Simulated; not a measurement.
```yaml
crystal:
  lattice:
    - [4.01807, 0.00000, 0.00000]
    - [0.00000, 4.01807, 0.00000]
    - [0.00000, 0.00000, 4.01807]
  atoms:
    - { symbol: In, position: [0.00000, 0.00000, 0.00000] }
    - { symbol: Ag, position: [0.00000, 0.50000, 0.50000] }
    - { symbol: Ag, position: [0.50000, 0.00000, 0.50000] }
    - { symbol: Ag, position: [0.50000, 0.50000, 0.00000] }
```

Space group Pm-3m; computed pressure about 12 GPa in this cell.

Method: DFT PBEsol, scalar-relativistic, plane waves, PAW.

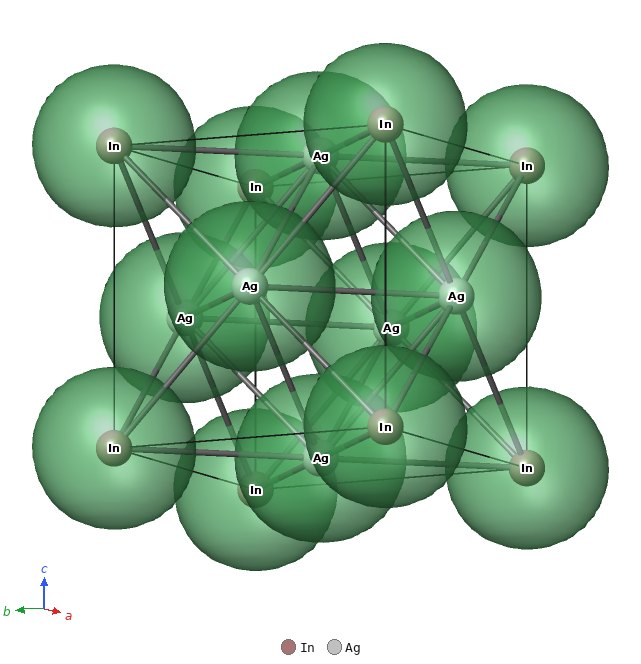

InAg3. Isosurface of the valence pseudo-density at 0.4 e/Å³ (green), seen at an oblique angle. Sticks mark near contacts.

Q: How is the density connected at this value?

A: At this value the density breaks into separate islands; it holds about 85 % of the electrons treated as valence (semicore included). It bridges none of the near contacts. It is pinched off along the sampled In–Ag (2.84 Å) and Ag–Ag (2.84 Å) contacts. On the grid the lowest density along these lines, outside the cores, is 0.25 e/Å³ (In–Ag, 2.84 Å) and 0.25 e/Å³ (Ag–Ag, 2.84 Å).

Cost: the run behind this (4 atoms in its input) took 35 s of wall time on one thread of Arm Neoverse V1, with a peak memory of 0.39 GiB. Launch command: `dft run input.yaml --threads 1 --pin off --max-ram 2560MiB --backend cpu --events-out ev --progress --plain --runs-dir out`. The host was shared with other jobs. The program was a development build.
